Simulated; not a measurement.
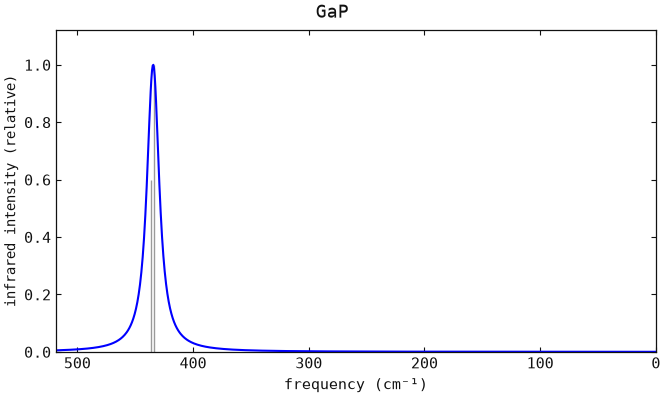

How it was computed, with an electronic-structure code: infrared-active and silent optical phonons at the zone centre of an insulator with atoms at rest in the given cell, intensity summed over the level, zero macroscopic field, imaginary frequencies are negative; PAW. Level: LDA, no spin polarisation.

- wave cutoff: 420 eV
- k mesh: 12×12×6
- occupations: fixed
- pressure: 18 GPa

The given structure:
```yaml
crystal:
  lattice:
    - [3.61232, 0.00000, 0.00000]
    - [-1.80616, 3.12836, 0.00000]
    - [0.00000, 0.00000, 5.98915]
  atoms:
    - { symbol: Ga, position: [0.66667, 0.33333, 0.50101] }
    - { symbol: Ga, position: [0.33333, 0.66667, 0.00101] }
    - { symbol: P, position: [0.66667, 0.33333, 0.87299] }
    - { symbol: P, position: [0.33333, 0.66667, 0.37299] }
```

Caption: Infrared spectrum of the zone-centre phonons for GaP, space group P6_3mc (No. 186). Lines are broadened by Lorentzians of 12 cm⁻¹ full width; the spectrum is scaled to its strongest line. These are zero-field (TO) frequencies; inactive modes don't show.

The strongest infrared line is at 433.6 cm⁻¹, followed by 436.2 (60 % of it).

Caveats: response not fully shown to be converged on the k mesh.

The LDA phonon run behind this took 5.9 min (wall time) on one thread of Intel Xeon Platinum 8488C (Sapphire Rapids), with a peak memory of 1.7 GiB. Launch command: `dft run input.yaml --threads 1 --pin off --max-ram 3072MiB --backend cpu --events-out ev --progress --plain --runs-dir out`. The host was shared, and the program was a development build.
